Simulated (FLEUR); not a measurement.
## ZrN: 7 runs along one coordinate

System: ZrN (2 atoms in the cell).
Method: Kohn-Sham DFT of a periodic cell, PBE, all-electron, no spin polarisation (FLEUR MaX-R8.1 (later development tree)).

The 7 runs differ only in the geometry, by an even scaling of the cell at fixed fractional positions. The structure derives from an entry of the Crystallography Open Database.

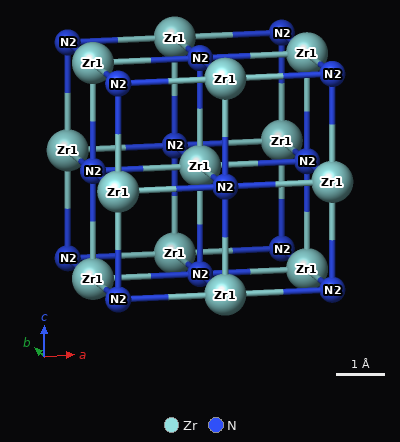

Figure 1. The structure of run 4 (ball-and-stick view of the cell 4 times as large as that of the calculation, set on its symmetry axes, seen slightly off an axis; atoms are numbered from 1 in the order of the input).

**Input of run 4**
```
<?xml version="1.0" encoding="UTF-8" standalone="no"?>
<fleurInput fleurInputVersion="0.39">
   <comment>
      ZrN                                                                                                 
   </comment>
   <calculationSetup>
      <cutoffs Kmax="4.68" Gmax="14.5" GmaxXC="14.5" numbands="0"/>
      <scfLoop itmax="60" minDistance="0.00001" maxIterBroyd="15" imix="Anderson" alpha="0.05" precondParam="0.0" spinf="2.0" sdNocoIR="T"/>
      <coreElectrons ctail="T" frcor="F" kcrel="0" coretail_lmax="0"/>
      <xcFunctional name="pbe" relativisticCorrections="F"/>
      <magnetism jspins="1"/>
      <soc l_soc="F" theta="0.0" phi="0.0" spav="F"/>
      <expertModes spex="0" secvar="F"/>
      <geometryOptimization l_f="T" forcealpha="1.0" forcemix="BFGS" epsdisp="0.0005" epsforce="0.0002"/>
      <ldaU l_linMix="F" mixParam="0.05" spinf="1.0"/>
   </calculationSetup>
   <cell>
      <bzIntegration valenceElectrons="17.0" mode="hist" fermiSmearingEnergy="0.00183747">
         <kPointListSelection listName="default-1"/>
         <!-- k-points included here -->
         <xi:include xmlns:xi="http://www.w3.org/2001/XInclude" href="kpts.xml"> </xi:include>
      </bzIntegration>
      <!-- symmetry operations included here -->
      <xi:include xmlns:xi="http://www.w3.org/2001/XInclude" href="sym.xml"> </xi:include>
      <bulkLattice scale="1.0">
         <bravaisMatrix>
            <row-1>    0.0000000000000000     4.3463700865799995     4.3463700865799995</row-1>
            <row-2>    4.3463700865799995     0.0000000000000000     4.3463700865799995</row-2>
            <row-3>    4.3463700865799995     4.3463700865799995     0.0000000000000000</row-3>
         </bravaisMatrix>
      </bulkLattice>
   </cell>
   <atomSpecies>
      <species name="Zirconium (Zr)" element="Zr" atomicNumber="40">
         <mtSphere radius="2.37" gridPoints="807" logIncrement="0.016"/>
         <atomicCutoffs lmax="10" lnonsphr="8"/>
         <electronConfig flipSpins="F">
            <coreConfig>(1s1/2) (2s1/2) (2p1/2) (2p3/2) (3s1/2) (3p1/2) (3p3/2) (3d3/2) (3d5/2)</coreConfig>
            <valenceConfig>(4s1/2) (4p1/2) (4p3/2) (5s1/2) (4d3/2) (4d5/2)</valenceConfig>
            <stateOccupation state="(4d3/2)" spinUp="0.400000" spinDown="0.400000"/>
            <stateOccupation state="(4d5/2)" spinUp="0.600000" spinDown="0.600000"/>
         </electronConfig>
         <energyParameters s="5" p="5" d="4" f="4"/>
         <lo type="SCLO" l="0" n="4" eDeriv="0"/>
         <lo type="SCLO" l="1" n="4" eDeriv="0"/>
         <lo type="SCLO" l="1" n="4" eDeriv="1"/>
         <lo type="SCLO" l="2" n="4" eDeriv="2"/>
         <lo type="SCLO" l="3" n="4" eDeriv="2"/>
      </species>
      <species name="Nitrogen (N)" element="N" atomicNumber="7">
         <mtSphere radius="1.54" gridPoints="527" logIncrement="0.02"/>
         <atomicCutoffs lmax="8" lnonsphr="6"/>
         <electronConfig flipSpins="F">
            <coreConfig>(1s1/2)</coreConfig>
            <valenceConfig>(2s1/2) (2p1/2) (2p3/2)</valenceConfig>
            <stateOccupation state="(2p1/2)" spinUp="0.500000" spinDown="0.500000"/>
            <stateOccupation state="(2p3/2)" spinUp="1.000000" spinDown="1.000000"/>
         </electronConfig>
         <energyParameters s="2" p="2" d="3" f="4"/>
         <lo type="SCLO" l="0" n="2" eDeriv="2"/>
         <lo type="SCLO" l="1" n="2" eDeriv="2"/>
         <lo type="SCLO" l="2" n="3" eDeriv="2"/>
      </species>
   </atomSpecies>
   <atomGroups>
      <atomGroup species="Zirconium (Zr)">
         <relPos label="                   1">1.000/2.000 1.000/2.000 1.000/2.000</relPos>
         <force calculate="T" relaxXYZ="TTT"/>
      </atomGroup>
      <atomGroup species="Nitrogen (N)">
         <relPos label="                   2">.0000000000 .0000000000 .0000000000</relPos>
         <force calculate="T" relaxXYZ="TTT"/>
      </atomGroup>
   </atomGroups>
   <output dos="F" band="F" slice="F">
      <checks vchk="F" cdinf="F"/>
      <bandDOS minEnergy="-.5*Htr" maxEnergy="0.5*Htr" sigma="0.015" storeEVData="T"/>
      <vacuumDOS vacdos="F" integ="F" star="F" nstars="0" locx1="0.0" locy1="0.0" locx2="0.0" locy2="0.0" nstm="0" tworkf="0.0"/>
      <unfoldingBand unfoldBand="F" supercellX="1" supercellY="1" supercellZ="1"/>
      <plotting iplot="0" polar="F">
         <plot TwoD="T" vec1="  1.0  0.0  0.0" vec2="  0.0  1.0  0.0" vec3="  0.0  0.0  1.0" zero="  0.0  0.0  0.0" file="plot"/>
      </plotting>
      <chargeDensitySlicing numkpt="0" minEigenval="0.0" maxEigenval="0.0" nnne="0" pallst="F"/>
      <specialOutput eonly="F"/>
      <moessbauerParams electricFieldGradient="T" isomerShift="T" coreHyperfine="T" valenceHyperfine="T"/>
      <magneticCircularDichroism mcd="F" energyLo="-10.0" energyUp="0.0"/>
   </output>
  <!-- We include the file relax.xml here to enable relaxations (see documentation) -->
  <xi:include xmlns:xi="http://www.w3.org/2001/XInclude" href="relax.xml"> <xi:fallback/> </xi:include>
</fleurInput>
```

Command:
```bash
inpgen -f crystal.txt -profile fastHighL; fleur_MPI
```

Run 2 has the same physical settings and fractional positions; its lattice vectors (Å) are:
```
   0.000000    2.268915    2.268915
   2.268915    0.000000    2.268915
   2.268915    2.268915    0.000000
```

**Results, with one run withheld**

```csv
run,volume per atom (Å³),"free energy per atom, from the lowest run given (meV)"
1,11.437,33.73
2,11.680,?
3,11.924,2.57
4,12.167,0.00
5,12.410,4.82
6,12.654,16.26
7,12.897,33.84
```

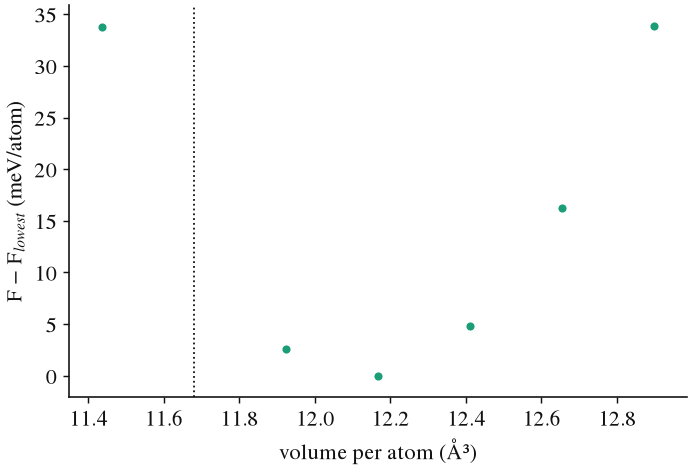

Figure 2. Free energy per atom of the runs given; the dotted line marks run 2.

What should run 2 give?

A cubic polynomial in V^(−2/3) (the Birch–Murnaghan form), fitted to the 6 runs given, misses them by at most 0.06 meV per atom. With x = V^(−2/3) − 0.18836 Å⁻², it reads F = 0.57269 − 1281.8 x + 5.879e+05 x² + 5.7671e+05 x³ (meV per atom). At run 2 it gives 13.56 meV per atom, and the run itself gives 13.58. The fit has its minimum at 12.127 Å³ per atom, where V d²F/dV² gives 249 GPa: the bulk modulus at this level, since symmetry fixes the shape and the positions.

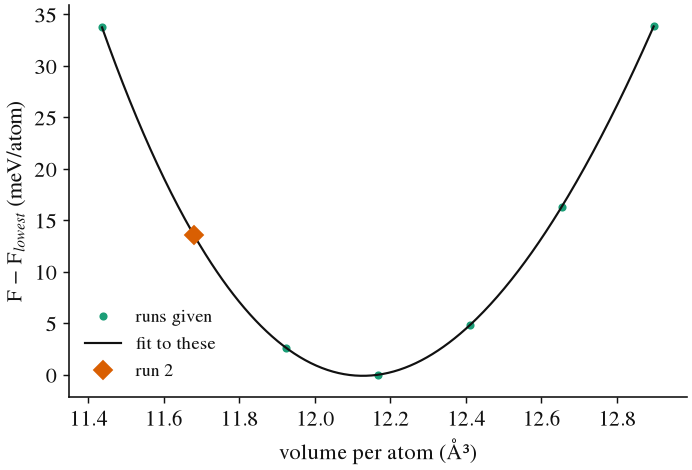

Figure 3. The fit and the withheld run.

**Output (run 2)**
```
Welcome to FLEUR        (www.flapw.de)
      MaX-Release 8.1          (www.max-centre.eu)

 ========== k-point set info ==========
 Selected k-point list: default-1
 k-point list type: mesh
 10 x 10 x 10
 Number of k points: 47

 ------------Calculation Setup---------------------------
 Number of MPI-tasks      :            1
 Number of PE/node        :            1
 Number of OMP-threads    :            1
 Most efficient MPI parallelization for:
           1          47
 Additional eigenvalue parallelization possible
 Number of basis functions:          360
 Approximate size of matrices (H+S) per k-point:         0.002 GB
 --------------------------------------------------------

 Iteration:     1   Distance:      24.69796898 me/bohr^3

 Iteration:     2   Distance:      20.50678319 me/bohr^3

 Iteration:     3   Distance:       6.24069638 me/bohr^3

 Iteration:     4   Distance:       6.52585477 me/bohr^3

 Iteration:     5   Distance:       0.76480944 me/bohr^3

 Iteration:     6   Distance:       0.42768770 me/bohr^3

 Iteration:     7   Distance:       0.16920962 me/bohr^3

 Iteration:     8   Distance:       0.01689430 me/bohr^3

 Iteration:     9   Distance:       0.01567624 me/bohr^3

 Iteration:    10   Distance:       0.00507538 me/bohr^3

 Iteration:    11   Distance:       0.00133339 me/bohr^3

 Iteration:    12   Distance:       0.00024443 me/bohr^3

 Iteration:    13   Distance:       0.00006927 me/bohr^3

 Iteration:    14   Distance:       0.00001259 me/bohr^3

 Iteration:    15   Distance:       0.00000263 me/bohr^3

 ********************************************************************
 Run finished successfully
 Stop message:
   all done
 ********************************************************************
```

Notes: The cell holds an odd number of electrons but the run has no spin polarisation.

Wall time of the runs with 2 atoms in the input: PBE equation of state (6 runs), 33 to 37 s each; PBE single point, 63 s. They ran on one thread of Intel Xeon Platinum 8259CL (Skylake/Cascade Lake). Each time covers all that its run computed. The hosts were shared, so the times are rough.
